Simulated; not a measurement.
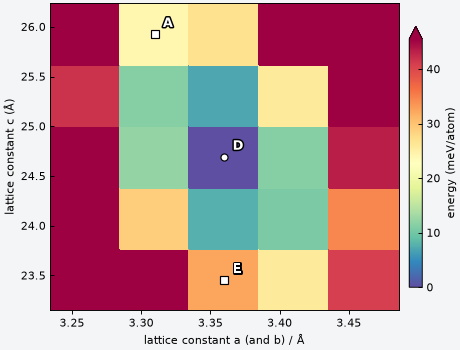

Hf₃N₄ (R-3m, No. 166; 7 atoms in the cell). 
- The energy is mapped over the lattice constants a and c of the conventional cell.
- First axis: lattice constant a (and b). Second axis: lattice constant c.
- Nothing is relaxed (fractional coordinates fixed).
- Grid: 5 × 5 points.
- All energies are given in meV/atom relative to the lowest grid point.
- Computed with DFT LDA, scalar-relativistic, plane waves, PAW. Settings: cutoff 520 eV, k-mesh 9×9×9, gaussian smearing 0.05 eV, no spin polarisation.

The picture shows one coloured cell a grid point, one colour for all values above the top of the scale, lettered points.

### Is D the lowest point of the computed grid?

Yes. D, at lattice constant a (and b) = 3.360 Å, lattice constant c = 24.69 Å, has the lowest energy of the grid.

### Rank the lettered points by energy, lowest first.

D (0 meV/atom), A (24 meV/atom), E (32 meV/atom).

PAW datasets: the set soft_1.

The run behind this (7 atoms in its input) took 17 min on 2 threads of Arm Neoverse N1. Command: `dft run input.yaml --threads 2 --pin off --max-ram 4096MiB --backend cpu --events-out ev --progress --plain --runs-dir out`. The host was shared, so the time is rough. The program was a development build.
